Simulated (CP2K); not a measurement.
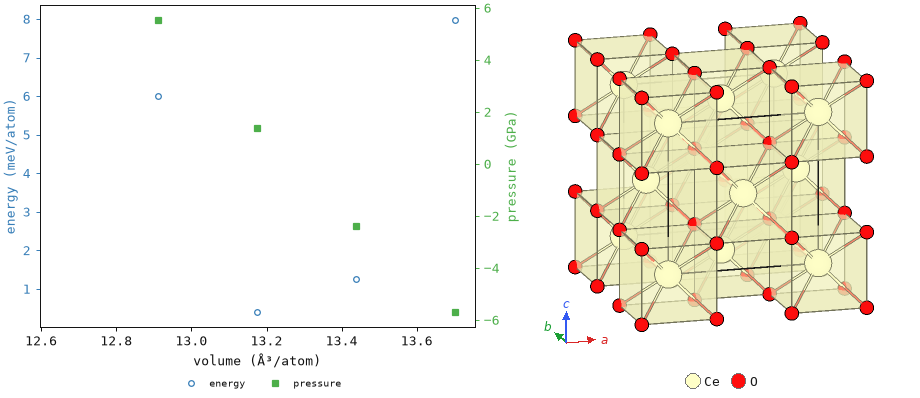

The picture above shows the energy and pressure against volume for CeO₂, space group Fm-3m (No. 225). The conventional cell is drawn beside the plot.

Cell as given: a = 3.824 Å, b = 3.824 Å, c = 3.824 Å, α = 60.00°, β = 60.00°, γ = 60.00°; 3 atoms.

Method: DFT in Gaussian orbitals with a plane-wave density, collinear spins; energies at scaled volumes of the given cell, shape and fractions fixed, counted from the fit's minimum, third-order Birch-Murnaghan fit (CP2K 2026.2). Level: PBEsol, collinear spin.

- k mesh: 9×9×9
- occupations: Fermi–Dirac
- smearing width: 0.05 eV
- potentials: GTH PBE with UZH DZVP basis
- density cutoff: 8163 eV
- program settings: ngrids 4, basis sets Ce DZVP-MOLOPT-SR-GTH-q12, basis sets O DZVP-MOLOPT-PBE-GTH-q6, cutoff ry 600 Ry, rel cutoff ry 60 Ry

The point at volume 12.65 Å³/atom is left out of the plot. What does the calculation give there?

```json
{"volume (Å³/atom)": "12.65", "energy (meV/atom)": "18.85", "pressure (GPa)": "10.18"}
```

Keep in mind: may lie on a higher state.

Run time: the PBEsol equation of state behind this (3 atoms in its input) took 48 min of wall time on 4 threads of Arm Neoverse V1. The host was shared with other jobs, which can slow a run.
